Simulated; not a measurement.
## Electronic structure of Hf2S in real space

```
CELL_PARAMETERS angstrom
-3.34653 0.00000 0.00000
0.00000 -5.79636 0.00000
0.17496 0.00000 11.66424
ATOMIC_POSITIONS crystal
Hf 0.50146 0.83359 0.89861
Hf 0.00146 0.33359 0.89861
Hf 0.00146 0.66641 0.39861
Hf 0.50146 0.16641 0.39861
Hf 0.49854 0.83359 0.60139
Hf 0.99854 0.33359 0.60139
Hf 0.99854 0.66641 0.10139
Hf 0.49854 0.16641 0.10139
S 0.50000 0.50031 0.75000
S 0.00000 0.00031 0.75000
S 0.00000 0.99969 0.25000
S 0.50000 0.49969 0.25000
```

Space group C2/c; a cell that goes back to a database of computed crystals (as listed there, or changed since), not necessarily the ambient phase.

Theory: DFT PBEsol, scalar-relativistic, plane waves, PAW.

Core electrons are frozen (PAW), and the valence fields are smoothed inside the atomic spheres.

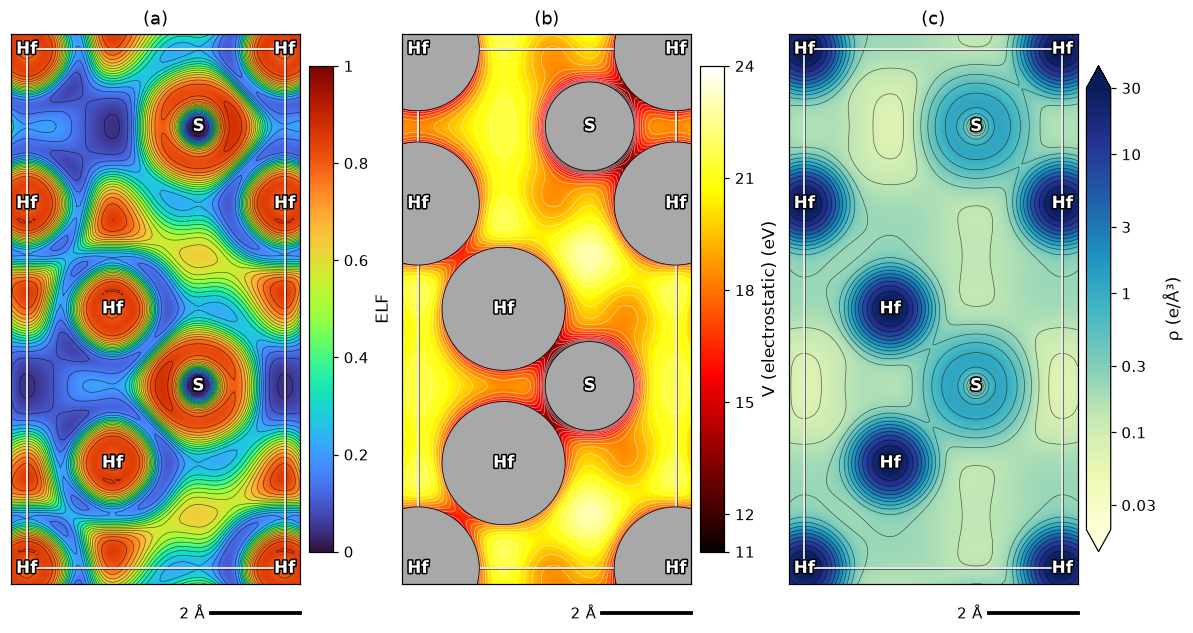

Figure 1. (a) ELF; (b) electrostatic potential (local pseudopotential plus Hartree) felt by an electron; (c) valence charge density (pseudo) on the (100) plane of the conventional cell. Grey discs cover the atomic cores in the potential map.

Describe what can be read from this map.

Answer.
- Atoms in the plane: Hf and S.
- Hf–S (2.60 Å): ρ at the midpoint is about 0.38 e/Å³; the ELF peaks at about 0.85 in the valence shell of S, 0.8 Å from its nucleus, and is about 0.30 at the midpoint (no localised pair shows between them).
- Hf–Hf (3.05 Å): ρ is about 0.21 e/Å³ halfway; the ELF is about 0.25 at the midpoint: no localised pair shows between them.
- Between the atoms the lowest density in this plane is 0.07 e/Å³.
- The ELF has a maximum of about 0.85 in the space between the atoms, 1.9 Å from four Hf atoms, on no atom or two-centre bond.
- The features right at Hf lie inside the PAW spheres, where the map follows smoothed inner orbitals and isn't to be read closely.
- Outside the cores the potential energy rises away from the atoms and is highest about 2.2 Å from the nearest atoms; its zero is arbitrary.

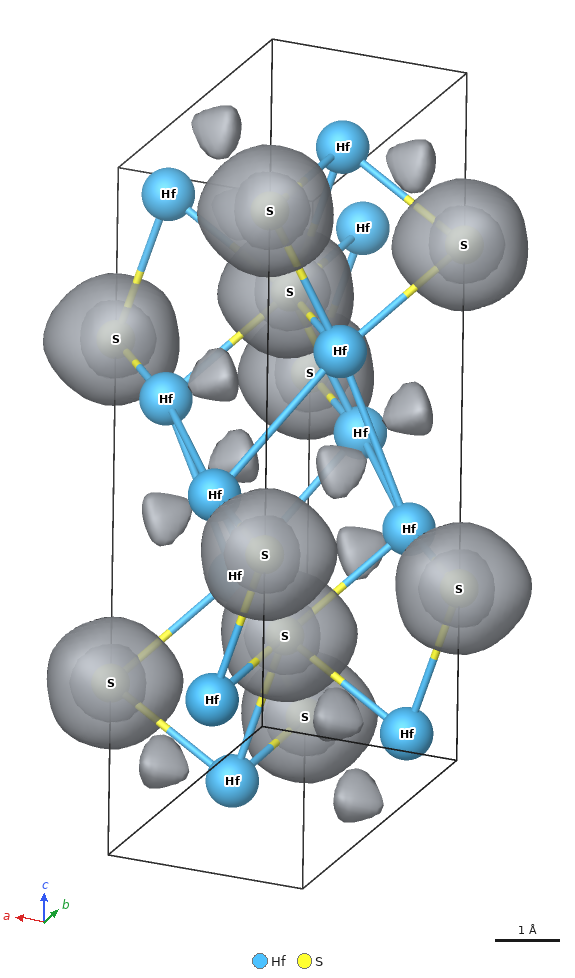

Figure 2. Isosurface of the electron localisation function at 0.75 (grey), seen at an oblique angle. Only the valence region is drawn (cores and ρ < 0.01 e/Å³ removed). Sticks mark near contacts.

What do the ELF domains correspond to?

Answer. At this value the surface marks out four regions wrapped around S (the valence shell of each) and eight pockets between the atoms, centred on no nucleus (multi-centre or interstitial), counted in one cell of 12 atoms. Any copies at cell faces, edges or corners count once.


Hf–S (2.58 Å): the ELF peaks at about 0.85 in the valence shell of S, 0.8 Å from its nucleus, and is about 0.30 at the midpoint; no localised pair shows between them. Hf–Hf (3.03 Å): the ELF is about 0.25 at the midpoint: no shared electron pair shows on this line.

Does the calculation give a band gap?

Answer. It is gapless in this calculation (a metal or semimetal).

Time and hardware: the PBEsol relaxation behind this (6 atoms in its input) took 2.5 min of wall time on one thread of Intel Xeon 6975P-C (Granite Rapids), with a peak memory of 1.1 GiB. Command: `dft run input.yaml --threads 1 --pin off --max-ram 2560MiB --backend cpu --events-out ev --progress --plain --runs-dir out`. The host was shared with other jobs. The program was a development build.
